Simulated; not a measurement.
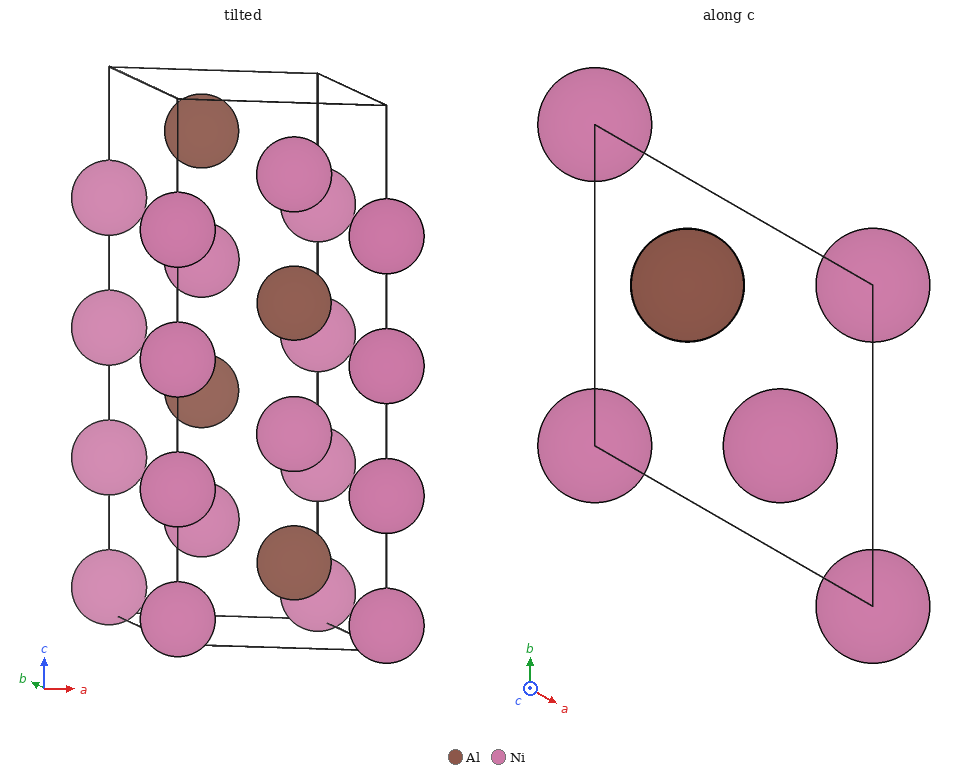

Spheres-only drawing of the structure, looking slightly off an axis and along the c axis. The parallelepiped is the conventional unit cell. Cell: a = 4.024 Å, b = 4.024 Å, c = 10.442 Å, α = 90.00°, β = 90.00°, γ = 120.00°.

Write a short crystallographic description.

Composition: AlNi₂. It belongs to space group P3m1 (No. 156) and has a primitive hexagonal lattice. One cell contains 4 Al, 8 Ni, 12 atoms in all.

The structure was taken from a structure listed in the Materials Project. The crystal was then opened or pressed together across a cut. It was run through an electronic-structure code as a DFT input.

At this level of theory the run's own cell isn't at rest (stretched, at -4 GPa and forces up to 0.9 eV/Å), so its distances can differ from those at equilibrium, the more so the softer the solid.

The PBE single point behind this (12 atoms in its input) took 37 s (wall time) on 2 threads of Intel Xeon 6985P-C (Granite Rapids), with a peak memory of 1.1 GiB. The host was shared, so the time is rough. The program was a development build.
